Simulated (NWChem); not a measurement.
# PBE0/6-31++G(d,p) (spherical functions) run of C5H6 (cyclopentadiene)

What is the vertical ionisation energy of C5H6 (cyclopentadiene) at PBE0/6-31++G** (spherical functions)? 

The calculation is run with NWChem 7.3.0.

**What was measured.**

From NIST CCCBDB, for the gas: dipole moment 0.42 D.

The runs below are set against these values where they give the same quantity.

### Step 1. The molecule

C5H6 has 11 atoms, charge 0, and is taken as a singlet. SMILES: `C1=CCC=C1`. The coordinates come from a PBE0-D4/def2-TZVP relaxation.

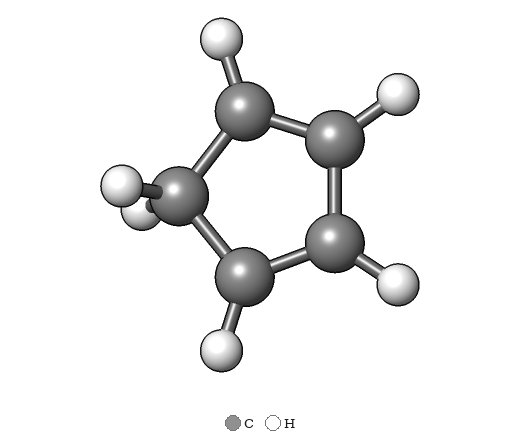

The structure, seen from a chosen angle (carbon grey, hydrogen white).

### Step 2. A single-point energy at PBE0/6-31++G(d,p) (spherical functions)

Input file c5h6.xyz:

```xyz
11

C     -1.190900     0.435600    -0.253200
C     -0.728000     0.015400     0.934400
C      0.696000    -0.404800     0.781800
C      0.975900    -0.162000    -0.664000
C     -0.129400     0.325400    -1.248800
H     -2.189500     0.800700    -0.455900
H     -1.275300    -0.023600     1.866100
H      0.845500    -1.456900     1.058000
H      1.366100     0.173100     1.432000
H      1.927600    -0.357200    -1.138600
H     -0.232600     0.597500    -2.291400
```

Input file c5h6.nw:

```
start c5h6
memory total 2200 mb

geometry units angstrom noautosym nocenter noautoz
  load format xyz c5h6.xyz
end

basis spherical bse
  * library 6-31++G**
end

dft
  xc pbe0
  mult 1
  grid fine
  convergence energy 1e-08
  iterations 100
  mulliken
  noprint "final vectors analysis"
end

task dft energy
```

Launch:

```
$ nwchem c5h6.nw > c5h6.out
```

What it wrote:

```text
[...]
          Wavefunction type:  closed shell.
          No. of atoms     :    11
          No. of electrons :    36
[...]
          Charge           :     0
          Spin multiplicity:     1
[...]
          AO basis - number of functions:   126
[...]
              XC Information
              --------------
                         PBE0 Method XC Functional
                     Hartree-Fock (Exact) Exchange  0.250
          PerdewBurkeErnzerhof Exchange Functional  0.750
            Perdew 1991 LDA Correlation Functional  1.000 local
           PerdewBurkeErnz. Correlation Functional  1.000 non-local
[...]
 WARNING : Found     1 linear dependencies
 S eigenvalue threshold:     1.00000E-05
[...]
 d= 0,ls=0.0,diis     1   -193.7778712129 -3.51D+02  2.37D-01  3.66D-01     5.2
[...]
 d= 0,ls=0.0,diis     8   -193.8769641134  4.61D-09  4.98D-06  2.03D-07    29.3
         Total DFT energy =     -193.876964113415
      One electron energy =     -571.395375289788
           Coulomb energy =      249.235847173862
    Exchange-Corr. energy =      -29.131359723398
 Nuclear repulsion energy =      157.413923725908
[...]
      Total Density - Mulliken Population Analysis
     ---------------------------------------------
    Atom       Charge   Shell Charges
 -----------   ------   -------------------------------------------------------
    1 C    6     6.21   2.00  0.68  2.05  0.52  0.83 -0.01  0.11  0.04
    2 C    6     5.94   2.00  0.68  2.04  0.54  0.84 -0.23  0.05  0.04
    3 C    6     6.66   2.00  0.66  2.11  0.62  0.93  0.22  0.10  0.04
    4 C    6     5.94   2.00  0.68  2.04  0.54  0.84 -0.23  0.05  0.04
    5 C    6     6.21   2.00  0.68  2.05  0.52  0.83 -0.01  0.11  0.04
    6 H    1     0.86   0.53  0.31  0.01  0.01
    7 H    1     0.84   0.53  0.30 -0.01  0.01
    8 H    1     0.82   0.51  0.28  0.01  0.01
    9 H    1     0.82   0.51  0.28  0.01  0.01
   10 H    1     0.84   0.53  0.30 -0.01  0.01
[...]
```

Wall time 30 s (1 thread of INTEL XEON PLATINUM 8581C at 2.10GHz (Emerald Rapids), shared host); peak memory 0.12 GiB.

### Step 3. The doublet cation, same level

Input file test.nw:

```
start test
title "C5H6"
memory stack 880 mb heap 220 mb global 1100 mb
charge 1

geometry units angstroms noautosym nocenter noautoz
 C     -1.190900     0.435600    -0.253200
 C     -0.728000     0.015400     0.934400
 C      0.696000    -0.404800     0.781800
 C      0.975900    -0.162000    -0.664000
 C     -0.129400     0.325400    -1.248800
 H     -2.189500     0.800700    -0.455900
 H     -1.275300    -0.023600     1.866100
 H      0.845500    -1.456900     1.058000
 H      1.366100     0.173100     1.432000
 H      1.927600    -0.357200    -1.138600
 H     -0.232600     0.597500    -2.291400
end

basis spherical bse
 * library 6-31++G**
end

dft
 xc pbe0
 mult 2
 grid fine
 convergence energy 1e-08
 iterations 100
 mulliken
 noprint "final vectors analysis"
end

task dft
```

Launch:

```
$ nwchem test.nw > test.out
```

What it wrote:

```text
[...]
          Wavefunction type:  spin polarized.
          No. of atoms     :    11
          No. of electrons :    35
[...]
          Charge           :     1
          Spin multiplicity:     2
[...]
          AO basis - number of functions:   126
[...]
              XC Information
              --------------
                         PBE0 Method XC Functional
                     Hartree-Fock (Exact) Exchange  0.250
          PerdewBurkeErnzerhof Exchange Functional  0.750
            Perdew 1991 LDA Correlation Functional  1.000 local
           PerdewBurkeErnz. Correlation Functional  1.000 non-local
[...]
 WARNING : Found     1 linear dependencies
 S eigenvalue threshold:     1.00000E-05
[...]
 d= 0,ls=0.0,diis     1   -193.4240404645 -3.51D+02  1.25D-01  1.86D-01     6.6
[...]
 d= 0,ls=0.0,diis    12   -193.5684267588 -2.08D-10  2.01D-07  1.25D-09    59.3
[...]
         Total DFT energy =     -193.568426758753
      One electron energy =     -562.580399768704
           Coulomb energy =      240.448983178159
    Exchange-Corr. energy =      -28.850933894116
 Nuclear repulsion energy =      157.413923725908
[...]
      Total Density - Mulliken Population Analysis
     ---------------------------------------------
    Atom       Charge   Shell Charges
 -----------   ------   -------------------------------------------------------
    1 C    6     6.15   2.00  0.70  2.02  0.54  0.76  0.00  0.08  0.04
    2 C    6     5.71   2.00  0.71  1.98  0.57  0.71 -0.30  0.00  0.04
    3 C    6     6.74   2.00  0.65  2.13  0.65  0.93  0.23  0.11  0.04
    4 C    6     5.71   2.00  0.71  1.98  0.57  0.71 -0.30  0.00  0.04
    5 C    6     6.15   2.00  0.70  2.02  0.54  0.76  0.00  0.08  0.04
    6 H    1     0.77   0.52  0.23  0.02  0.01
    7 H    1     0.75   0.51  0.22 -0.00  0.01
    8 H    1     0.75   0.50  0.22  0.02  0.01
    9 H    1     0.75   0.50  0.22  0.02  0.01
   10 H    1     0.75   0.51  0.22 -0.00  0.01
[...]
      <S2> =      0.7648 (Exact =     0.7500)
[...]
```

Run time: 60 s. Hardware: 1 thread of INTEL XEON PLATINUM 8581C at 2.10GHz (Emerald Rapids), shared host; peak memory 0.12 GiB.

### Step 4. Outcome

Level: PBE0/6-31++G** (spherical functions).

| quantity | value |
| --- | --- |
| singlet C5H6: total energy | -193.87696 Eh |
| singlet C5H6: dipole moment | 0.54 D |
| doublet cation: total energy | -193.56843 Eh |
| doublet cation: ⟨S²⟩ | 0.765 |
| vertical ionisation energy (to the doublet cation) | 8.396 eV |

In words: The vertical ionisation energy comes to 8.40 eV (194 kcal/mol). At PBE0/6-31++G**: Experiment gives 0.42 D for the dipole moment (NIST CCCBDB), so the computed value is 0.12 D (29 %) too high.
